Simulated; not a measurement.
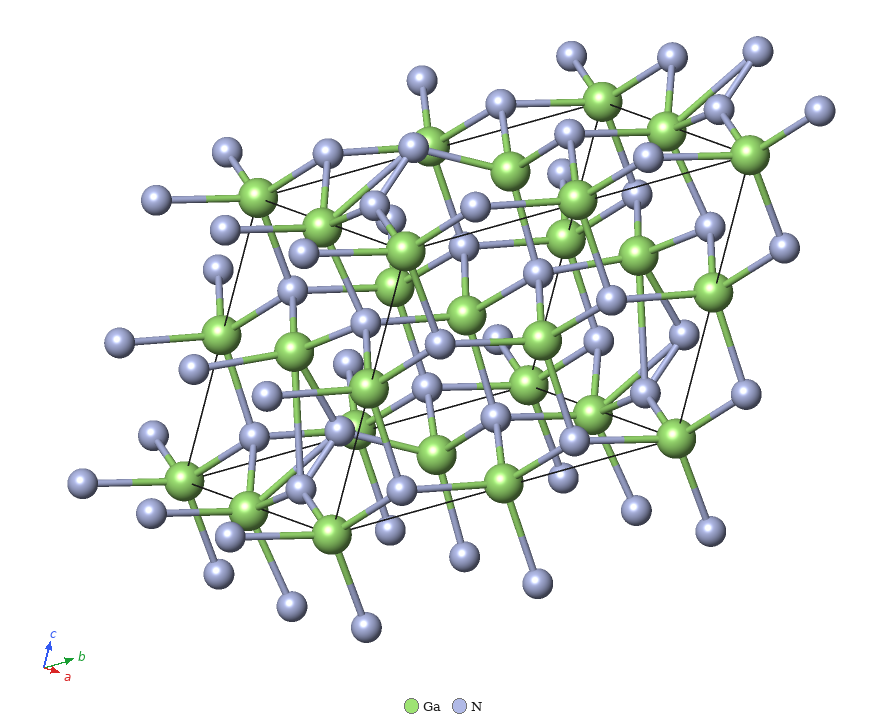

Crystal structure, ball-and-stick style, seen slightly off an axis. The simulation cell is outlined; an atom on or near a face, edge or corner is repeated at each equivalent position. Some neighbours outside the box are added.

Notes on the structure:

Its composition is Ga8N9. Symmetry: P1 (translations only). Atoms per cell: 17 (8 Ga, 9 N).

Its origin is a structure listed in the Materials Project, repeated into a supercell with a point defect put in. Later steps of the study changed the cell or its atoms. It was run through an electronic-structure code as a DFT input.

Cost: the PBE path search behind this (17 atoms in its input) took 6.4 min on 4 threads of Intel Xeon 6975P-C (Granite Rapids), with a peak memory of 2.7 GiB. The host was shared, so the time is rough. The program was a development build.
